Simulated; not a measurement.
The coordinates of a crystal:

```
Bi Se
1.0
     7.25264    0.00000    0.00000
     0.00000    4.18731    0.00000
    -2.41755    0.00000   10.43403
Bi Se
4 6
Direct
  0.64825 0.25000 0.18645
  0.14294 0.75000 0.18712
  0.85706 0.25000 0.81288
  0.35175 0.75000 0.81355
  0.25966 0.25000 0.99858
  0.74034 0.75000 0.00142
  0.46326 0.25000 0.65932
  0.97880 0.75000 0.66686
  0.02120 0.25000 0.33314
  0.53674 0.75000 0.34068
```

Question: Say what kind of structure these coordinates give.

Answer: Chemical formula Bi₂Se₃. The structure has P2_1/m (No. 11) symmetry and a primitive monoclinic lattice. Atoms per cell: 10 (4 Bi, 6 Se). The polyhedra are BiSe6 octahedra; they share corners and edges. Each Bi has six Se in a distorted octahedral arrangement at 2.80 to 3.15 Å. Se takes three kinds of site: 2e with six Bi in a distorted octahedral arrangement at 3.06 to 3.15 Å; 2e with three Bi in a trigonal pyramidal arrangement at 2.89 to 2.96 Å; 2e with three Bi in a trigonal pyramidal arrangement at 2.80 to 2.87 Å. The bonds build Bi2Se3 layers parallel to (001).

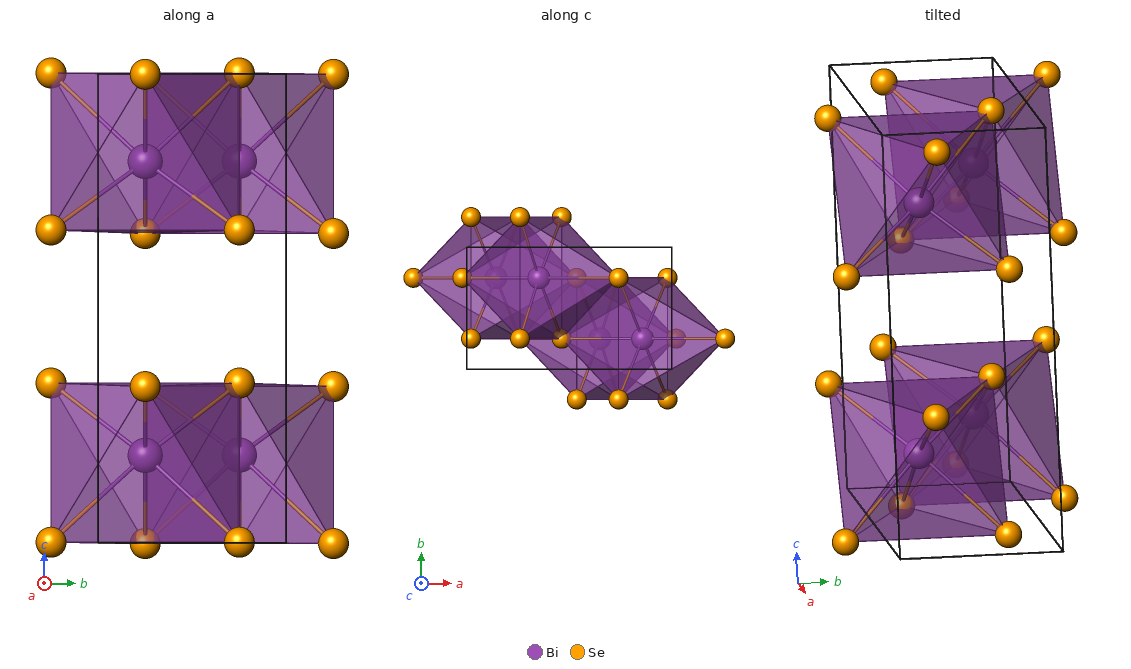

View along the a axis, along the c axis and slightly off an axis, drawn as a polyhedral model. The lines enclose the conventional unit cell; boundary atoms appear with their images. A few atoms beyond the faces are included. Colours: bismuth purple, selenium orange.

The cell started as a structure as deposited in the Crystallography Open Database. The cell was then strained or its atoms displaced on purpose. An electronic-structure calculation with the program was run on it.

Timing: the PBE single point behind this (10 atoms in its input) needed 33 s (wall time) on 2 threads of Intel Xeon 6975P-C (Granite Rapids), with a peak memory of 1.3 GiB. The command was `dft run input.yaml --threads 2 --pin off --max-ram 5120MiB --backend cpu --events-out ev --progress --plain --runs-dir out`. The host was shared, so the time is rough. The program was a development build.
